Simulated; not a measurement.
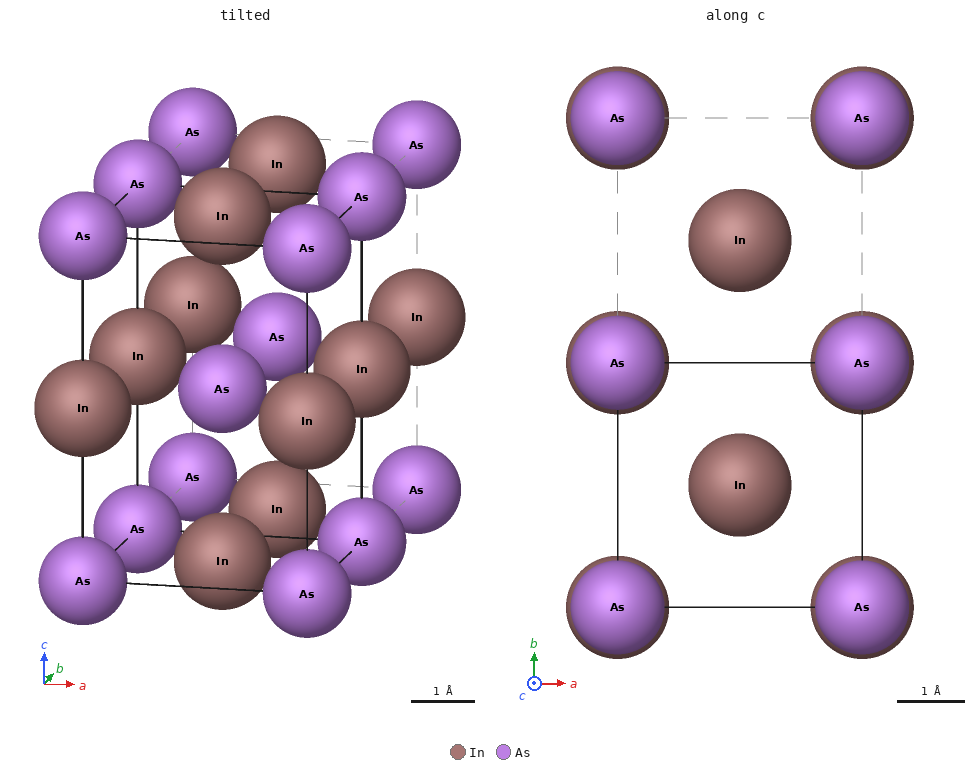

Crystal structure, spheres-only style, seen slightly off an axis and along the c axis. 1×2×1 cells are drawn; the solid outline is the conventional unit cell.

Explain the picture.

It has the composition InAs. Space group: I4/mmm (No. 139). Lattice: body-centred tetragonal. Counting shared atoms by their share gives 2 In, 2 As, or 4 atoms. Each In atom has six As in a distorted octahedral arrangement at about 2.6 to 2.8 Å around it. Each As atom has six In in a distorted octahedral arrangement at about 2.6 to 2.8 Å around it.

Source of the structure: a structure listed in the Materials Project. The cell was then strained or its atoms displaced on purpose. It was run through an electronic-structure code as a DFT input.

At this level of theory the cell isn't at rest (compressed, at 19 GPa), so its distances can differ from those at equilibrium, the more so the softer the solid.

The PBEsol single point behind this (2 atoms in its input) needed 36 s of wall time on 2 threads of Intel Xeon at 2.5 GHz (Skylake/Cascade Lake), with a peak memory of 0.58 GiB. The host was shared with other jobs. The program was a development build.
